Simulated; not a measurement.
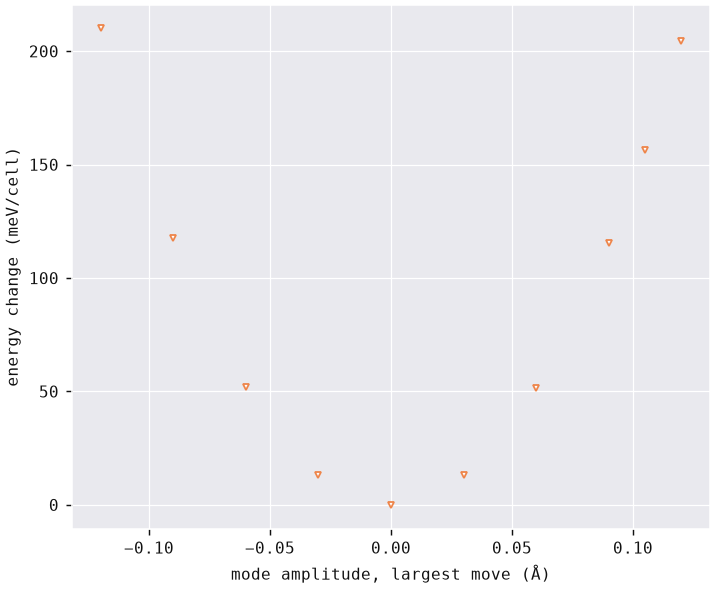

The figure shows the energy change against mode amplitude for InGa₃N₄, space group P3m1 (No. 156).

Structure:
```
CELL_PARAMETERS angstrom
3.26399 0.00000 0.00000
-1.63199 2.82670 0.00000
0.00000 0.00000 10.71344
ATOMIC_POSITIONS crystal
In 0.00000 0.00000 0.99786
Ga 0.66667 0.33333 0.25936
Ga 0.66667 0.33333 0.73802
Ga 0.00000 0.00000 0.49855
N 0.66667 0.33333 0.07984
N 0.66667 0.33333 0.55610
N 0.00000 0.00000 0.31671
N 0.00000 0.00000 0.79536
```

Displacement pattern for amplitude 1 (x, y, z for each atom, in the order of the cell):
```csv
atom,x,y,z
In1,0.00,0.00,-0.07
Ga2,0.00,0.00,1.00
Ga3,0.00,0.00,-0.99
Ga4,0.00,0.00,0.13
N5,0.00,0.00,0.54
N6,0.00,0.00,-0.55
N7,0.00,0.00,0.52
N8,0.00,0.00,-0.63
```

How it was computed, with an electronic-structure code: a normal mode of the cell frozen into a crystal at growing amplitude, by plane-wave density functional theory with PAW datasets, free energies less that of the undisturbed cell, pressure positive in compression; scalar-relativistic. Level: PBEsol, no spin polarisation.

- wave cutoff: 420 eV
- k mesh: 12×12×4
- occupations: Gaussian
- smearing width: 0.05 eV
- k shift: (0, 0, 0) (mesh steps)
- start: relaxed

From this curve and the settings, what does the calculation give for the force along the mode, pressure and gap on the k mesh at the same points?

The force along the mode falls from 3.53 eV/Å at mode amplitude −0.120 Å to −3.38 eV/Å at 0.120 Å, and changes sign near 0.000 Å. The pressure goes from 1.057 GPa at mode amplitude −0.120 Å to 0.152 GPa at 0.120 Å, not monotonically, with a low of −0.072 GPa at 0.030 Å. The gap on the k mesh stays open and runs from 0.816 eV at mode amplitude −0.120 Å to 0.330 eV at 0.120 Å, with its largest value, 0.820 eV, at −0.090 Å.

| mode amplitude, largest move (Å) | force along the mode (eV/Å) | pressure (GPa) | gap on the k mesh (eV) |
| --- | --- | --- | --- |
| −0.120 | 3.53 | 1.057 | 0.816 |
| −0.090 | 2.63 | 0.679 | 0.820 |
| −0.060 | 1.74 | 0.378 | 0.796 |
| −0.030 | 0.87 | 0.153 | 0.748 |
| 0.000 | 0.00 | 0.003 | 0.683 |
| 0.030 | −0.86 | −0.072 | 0.606 |
| 0.060 | −1.71 | −0.072 | 0.520 |
| 0.090 | −2.55 | 0.003 | 0.428 |
| 0.105 | −2.97 | 0.068 | 0.379 |
| 0.120 | −3.38 | 0.152 | 0.330 |

Run times: 10 of the runs behind this (PBEsol single point; inputs of 8 atoms) took 11 to 21 s of wall time each (median 12 s), on 2 threads of Arm Neoverse V1 or Arm Neoverse V2. Launch command: `dft run input.yaml --threads 2 --pin off --max-ram 5120MiB --backend cpu --events-out ev --progress --plain --runs-dir out`. The hosts were shared, so the times are rough. The program was a development build.
